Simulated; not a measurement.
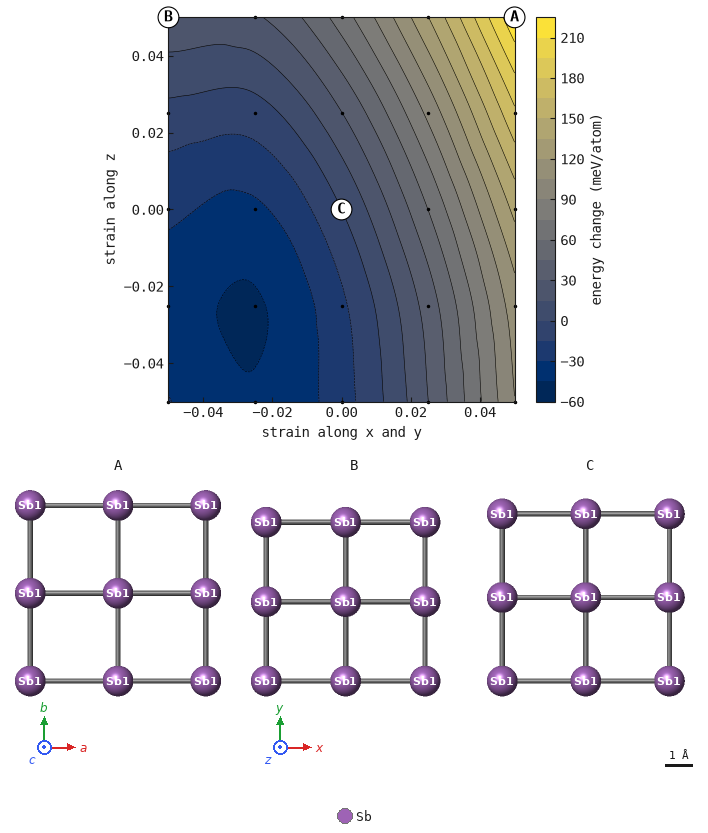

A scan of crystalline Sb (Pm-3m): the cell is strained equally along x and y and separately along z, with the atoms kept at their fractional coordinates. x, y and z are the Cartesian axes of the input. The map is interpolated between the computed points (dots). The lettered frames are marked on it. The picture is a ball-and-stick view of the cell of the calculation, repeated 2 × 2 × 3 with one cell outlined, seen along the c axis.

Theory: DFT PBEsol, scalar-relativistic, plane waves, PAW. Settings: plane-wave cutoff 420 eV; k-point mesh 16 × 16 × 16; occupations gaussian; smearing width 0.15 eV; no spin polarisation. Energies (free energies at the smearing named) are counted from the cell as listed in its source, which wasn't relaxed.

### Where is the lowest point of the map, and what else does it tell?

In pairs of (strain along x and y; strain along z): the lowest computed point lies at (−0.025, −0.025) (−46.5 meV/atom), the highest at (0.050, 0.050) (221.7 meV/atom). The valley is tilted: raising the in-plane strain is made harder by raising the strain along z (cross term 0.23 of the geometric mean of the two curvatures). Over the ranges scanned the energy rises more along the first axis, the in-plane strain. The pressure runs from −8.7 GPa at (0.050, 0.050) to 4.2 GPa at (−0.050, −0.050). The frames lie at A (0.050, 0.050): 221.7 meV/atom, B (−0.050, 0.050): 26.4 meV/atom, C (0.000, 0.000): 0.0 meV/atom.

The computed points:

Rows: strain along x and y; columns: strain along z; values in meV/atom.

```
        −0.050  −0.025  0.000  0.025  0.050
−0.050   −29.5   −36.7  −26.9   −4.7   26.4
−0.025   −43.3   −46.5  −32.7   −6.7   28.0
 0.000   −21.5   −17.9    0.0   29.4   67.3
 0.025    29.8    36.7   60.1   93.6  134.6
 0.050   104.5   113.1  139.0  176.9  221.7
```

Timing: 25 of the runs behind this (PBEsol single point) took 3.5 to 13 s of wall time each (median 8.8 s), on one thread of Arm Neoverse V1. Launch command: `dft run input.yaml --threads 1 --pin off --max-ram 2560MiB --backend cpu --events-out ev --progress --plain --runs-dir out`. The hosts were shared, so the times are rough. The program was a development build.
